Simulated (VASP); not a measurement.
**A series of single points on HgS**

System: HgS (Fm-3m, 2 atoms in the cell).
Method: Kohn-Sham DFT of a periodic cell, PBEsol, VASP PAW PBE potentials, recommended, no spin polarisation (VASP 6.6.1).

The 7 runs differ only in the geometry, by an even scaling of the cell at fixed fractional positions. The structure derives from a Materials Project entry.

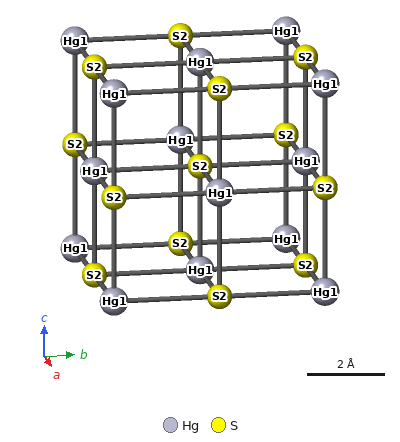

Figure 1. The structure of run 4 (ball-and-stick view of the cell 4 times as large as that of the calculation, set on its symmetry axes, seen slightly off an axis; atoms are numbered from 1 in the order of the input).

### INCAR of run 4
```
PREC     = Accurate       # precision mode
ENCUT    = 520            # plane-wave cutoff, eV
EDIFF    = 1E-7           # SCF threshold, eV
ISMEAR   = -1             # smearing method
SIGMA    = 0.05           # smearing width, eV
LREAL    = False          # projectors in reciprocal space
LASPH    = True           # aspherical terms in the spheres
NELM     = 100            # most SCF steps
ALGO     = Normal         # electronic algorithm
ISIF     = 2              # what is computed and relaxed
LWAVE    = False          # write WAVECAR
LCHARG   = True           # write CHGCAR
GGA      = PS             # functional
LELF     = True           # ELF
LVHAR    = True         
NBANDS   = 16             # bands
```

### KPOINTS of run 4
```
regular mesh
0
Gamma
  8 8 8
```

### POSCAR of run 4
```
HgS
1.0
    0.0000000000      2.7907650000      2.7907650000
    2.7907650000      0.0000000000      2.7907650000
    2.7907650000      2.7907650000      0.0000000000
Hg S
1 1
Direct
    0.0000000000      0.0000000000      0.0000000000
    0.5000000000      0.5000000000      0.5000000000
```

Command:
```bash
cat potpaw_PBE.64/Hg/POTCAR potpaw_PBE.64/S/POTCAR > POTCAR
mpirun -np 1 vasp_std > vasp.out
```

Lattice vectors (Å) and fractional positions of run 4:
```
   0.000000    2.790765    2.790765
   2.790765    0.000000    2.790765
   2.790765    2.790765    0.000000
Hg  0.000000  0.000000  0.000000
S   0.500000  0.500000  0.500000
```

Run 6 has the same physical settings and fractional positions; its lattice vectors (Å) are:
```
   0.000000    2.827490    2.827490
   2.827490    0.000000    2.827490
   2.827490    2.827490    0.000000
```

### Results, with one run withheld

| run | volume per atom (Å³) | free energy per atom, from the lowest run given (meV) | pressure (GPa) |
| --- | --- | --- | --- |
| 1 | 20.431 | 0.00 | −0.23 |
| 2 | 20.866 | 2.64 | −1.85 |
| 3 | 21.301 | 9.41 | −3.28 |
| 4 | 21.736 | 19.80 | −4.52 |
| 5 | 22.170 | 33.37 | −5.61 |
| 6 | 22.605 | ? | ? |
| 7 | 23.040 | 68.46 | −7.39 |

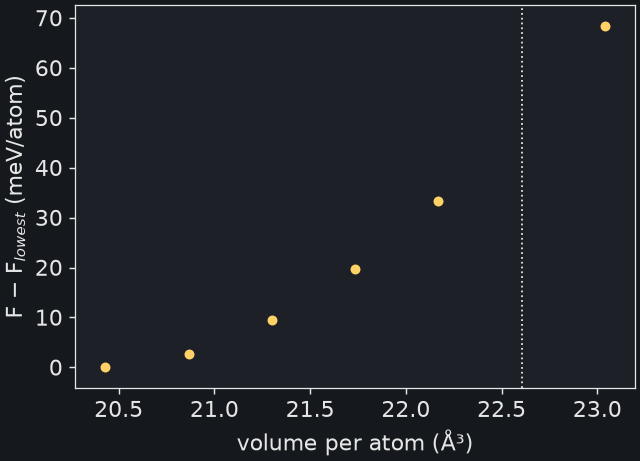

Figure 2. Free energy per atom of the runs given; the dotted line marks run 6.

Estimate the energy of run 6 from the others.

A cubic polynomial in V^(−2/3) (the Birch–Murnaghan form), fitted to the 6 runs given, misses them by at most 0.01 meV per atom. With x = V^(−2/3) − 0.12908 Å⁻², it reads F = 15.275 − 6203.8 x + 6.146e+05 x² + 3.0265e+06 x³ (meV per atom). At run 6 it gives 49.70 meV per atom, and the run itself gives 49.71. The slope of the fit gives a pressure −dF/dV of −6.48 GPa there, and the run prints −6.56 GPa. The two needn't agree exactly: the fit is approximate, and the printed stress carries an error of its own. The fit has no minimum inside this range.

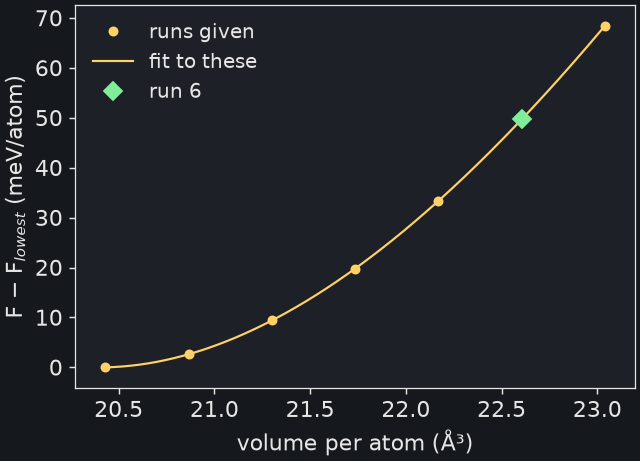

Figure 3. The fit and the withheld run.

### OSZICAR and lines of OUTCAR (run 6)
```
N       E                     dE             d eps       ncg     rms          rms(c)
DAV:   1     0.109725274996E+03    0.10973E+03   -0.88311E+03   944   0.103E+03
DAV:   2    -0.146876661804E+01   -0.11119E+03   -0.10163E+03  1112   0.241E+02
DAV:   3    -0.533663938851E+01   -0.38679E+01   -0.38547E+01  1136   0.468E+01
DAV:   4    -0.535760778432E+01   -0.20968E-01   -0.20966E-01  1184   0.345E+00
DAV:   5    -0.535782520899E+01   -0.21742E-03   -0.21742E-03  1152   0.348E-01    0.742E+00
DAV:   6    -0.496126310016E+01    0.39656E+00   -0.73231E-01  1264   0.118E+01    0.612E+00
DAV:   7    -0.495504907841E+01    0.62140E-02   -0.87619E-02  1008   0.221E+00    0.307E+00
DAV:   8    -0.495097399042E+01    0.40751E-02   -0.80304E-03  1168   0.987E-01    0.145E-01
DAV:   9    -0.495082801539E+01    0.14598E-03   -0.58573E-04  1184   0.314E-01    0.548E-02
DAV:  10    -0.495085234690E+01   -0.24332E-04   -0.77555E-05  1064   0.788E-02    0.439E-02
DAV:  11    -0.495085839042E+01   -0.60435E-05   -0.69677E-06  1200   0.294E-02    0.120E-02
DAV:  12    -0.495085846220E+01   -0.71781E-07   -0.77599E-07  1056   0.723E-03
   1 F= -.49508585E+01 E0= -.49461897E+01  d E =-.933762E-02
[... from OUTCAR:]
  free energy    TOTEN  =        -4.95085846 eV
  energy without entropy =       -4.94152085  energy(sigma->0) =       -4.94618965
 E-fermi :   2.5694     XC(G=0): -10.3254     alpha+bet : -7.9845
  free  energy   TOTEN  =        -4.9508584622 eV
  energy  without entropy=       -4.9415208466  energy(sigma->0) =       -4.94618965
```

Notes: Spin–orbit coupling is left out, which matters for Hg.

Wall times with 2 atoms in the input: PBEsol equation of state (5 runs), 9.2 to 9.8 s each; PBEsol single point, 10 s. They ran on one MPI rank of Intel Xeon 6975P-C (Granite Rapids). This isn't a like-for-like benchmark. The hosts were shared, so the times are rough.
